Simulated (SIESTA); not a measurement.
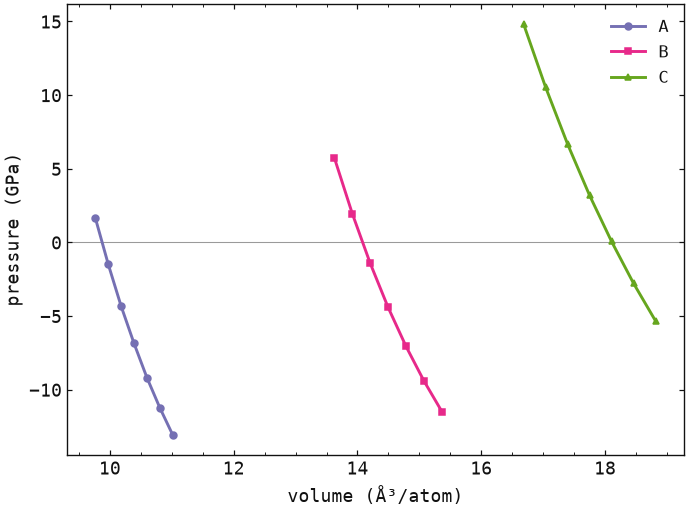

Plotted: pressure against volume, with one curve for each compound, for MgO₂, MoS₂ and SnO₂ (all in space group R-3m (No. 166)). The labels are replaced by letters.

Computed with SIESTA 5.4.2: DFT in numerical atomic orbitals with pseudopotentials, no spin polarisation; energies at scaled volumes of the given cell, shape and fractions fixed, counted from the fit's minimum, third-order Birch-Murnaghan fit. Level: LDA.

- k mesh: 10×10×10
- occupations: Fermi–Dirac
- smearing width: 0.05 eV
- potentials: PseudoDojo 0.4 standard, converted to PSML, two zetas on semicore shells

Q: Which letter stands for which compound?

A: A: MgO2; B: SnO2; C: MoS2.

Caveats: mulliken charges of long orbitals; shape and atomic fractions are frozen while scaling, which makes layered, chain and framework solids too stiff.

Run times: 9 of the runs behind this (SIESTA; inputs of 3 atoms) needed 4.6 to 36 min of wall time each (median 5.2 min), on one thread of Arm Neoverse V1 or Arm Neoverse V2. The hosts were shared, so the times are rough.
